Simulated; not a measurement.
**AgCl: density, localisation and related maps**

Input

```
crystal:
  lattice:
    - [3.433973, 0.0, 0.0]
    - [0.0, 3.433973, 0.0]
    - [0.0, 0.0, 3.433973]
  atoms:
    - { symbol: Ag, position: [0.0, 0.0, 0.0] }
    - { symbol: Cl, position: [0.5, 0.5, 0.5] }
basis:
  ecutwfc: 420
kpoints:
  mp_grid: { grid: [10, 10, 10] }
hamiltonian:
  xc: pbesol
scf:
  occupations: { method: gaussian, width: 0.02 }
output:
  forces: true
  stress: true
  eigenvalues: true
  write_density: true
  write_potential: true
  elf: true
  volumetric_format: npy
relax:
  adjacent_minimum: "off"
  f_tol: 0.005
  max_steps: 80
  cell: { stress_tol: 0.05 }
```

Run with:

```sh
dft run input.yaml --threads 2 --pin off --max-ram 5120MiB --backend cpu --events-out ev --progress --plain --runs-dir out
```

Below, planes, directions and counts refer to the conventional cell (a = 3.33 Å, b = 3.33 Å, c = 3.33 Å, α = 90.00°, β = 90.00°, γ = 90.00°).

The fields are those of the relaxed geometry.

Space group Pm-3m; a cell that goes back to a database of computed crystals (as listed there, or changed since), not necessarily the ambient phase.

The calculation used DFT PBEsol, scalar-relativistic, plane waves, PAW.

In a PAW calculation such maps are meaningful between the atoms, not at the nuclei.

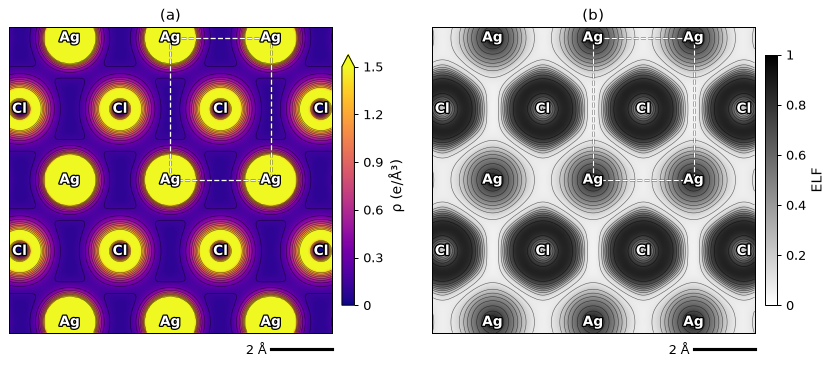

Figure 1. (a) valence electron density; (b) ELF on the (101̄) plane of the conventional cell.

Q: Read the bonding off the picture.

A:
- Atoms in the plane: Ag and Cl.
- Ag–Cl (2.88 Å): the density is about 0.19 e/Å³ at the midpoint; the ELF peaks at about 0.85 in the valence shell of Cl, 0.8 Å from its nucleus, and drops to about 0.10 between the two atoms; no localised pair shows between them.
- Between the atoms the lowest density in this plane is 0.08 e/Å³.
- The features right at Ag lie inside the PAW spheres, where the map follows smoothed inner orbitals and isn't to be read closely.

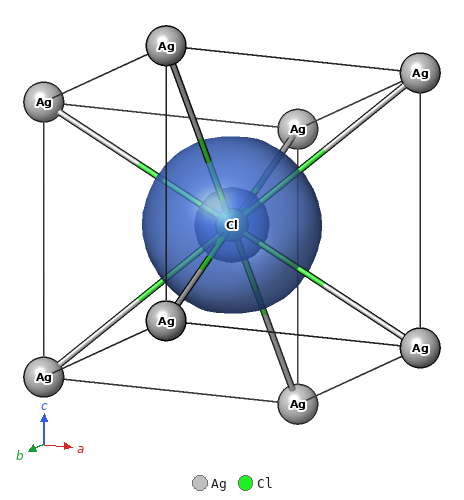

Figure 2. Isosurface of the electron localisation function at 0.75 (blue), seen at an oblique angle. Only the valence region is drawn (cores and ρ < 0.01 e/Å³ removed). Sticks mark near contacts.

Q: Where are the electrons localised?

A: The surface consists of one region wrapped around Cl (its valence shell), counted in one cell of 2 atoms. Any copies at cell faces, edges or corners count once.

Q: Does the calculation give a band gap?

A: It is gapped, with a Kohn–Sham gap of 0.45 eV at the computed k-points, an upper bound to the gap of this method.
